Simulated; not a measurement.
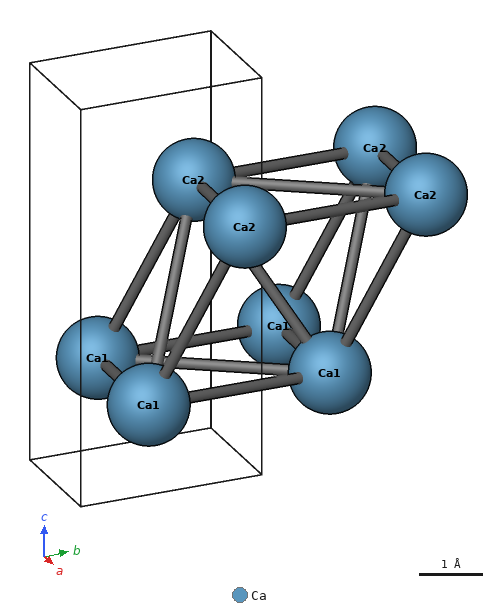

The starting point is a symmetric starting cell of Ca. A ball-and-stick model of the cell of the calculation, reduced to other axes, repeated 2 × 2 × 1 with one cell outlined, seen slightly off an axis. Lengths and directions refer to the drawn axes.

These are results of DFT PBE, scalar-relativistic, plane waves, PAW, not measurements. Set-up: plane-wave cutoff 420 eV; k-point mesh 12 × 12 × 8; occupations gaussian; smearing width 0.1 eV; no spin polarisation.

The variant: The cell is strained by +1.3 % along [1 2 0], +1.1 % along a, −0.3 % along c (volume +2.1 %) and atoms are displaced by 0.10 Å relative to the cell: Ca1 0.10 Å along [1 2 0]. No relaxation follows. The starting cell wasn't computed here and needn't be at equilibrium, so the pressure needn't be due to the change alone.

Input
```yaml
crystal:
  lattice:
    - [1.9929206054, -3.4393599131, 0.0]
    - [1.9929206054, 3.4393599131, 0.0]
    - [0.0, 0.0, 6.4892589492]
  atoms:
    - { symbol: Ca, position: [0.8208611856, 0.1791388144, 0.25] }
    - { symbol: Ca, position: [0.1791388144, 0.8208611856, 0.75] }
basis:
  ecutwfc: 420
kpoints:
  mp_grid: { grid: [12, 12, 8] }
hamiltonian:
  xc: pbe
scf:
  occupations: { method: gaussian, width: 0.1 }
output:
  forces: true
  stress: true
  eigenvalues: true
```

Q: Predict the response.

A: The pressure is −0.8 GPa (not all of it need come from the change, since the unchanged cell can be under pressure at this level too). The principal stresses (compression positive) are −1.1 GPa along [1 2 0] and −0.6 GPa across it. The largest forces, 0.049 eV/Å, act on Ca1 and Ca2. Near-neighbour distances before and after: Ca–Ca 3.945 → 3.986 to 4.074 Å, Ca–Ca 3.926 → 3.975 Å, Ca–Ca 3.979 → 3.931 Å. The space group stays Cmcm (No. 63).

The changed structure in the same view:

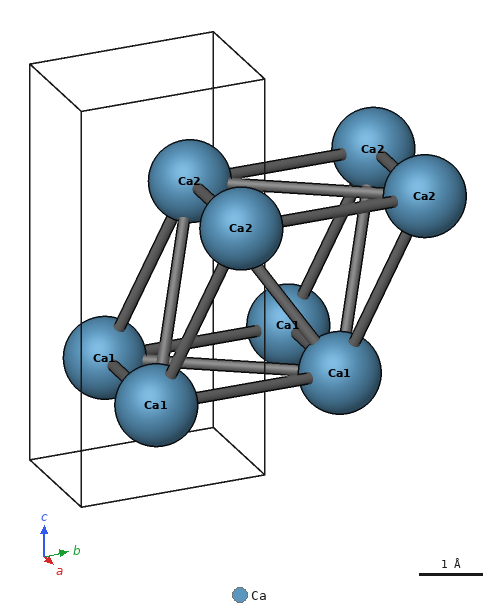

Run time: the PBE single point behind this (2 atoms in its input) needed 21 s on one thread (processor not recorded). The program was a development build.
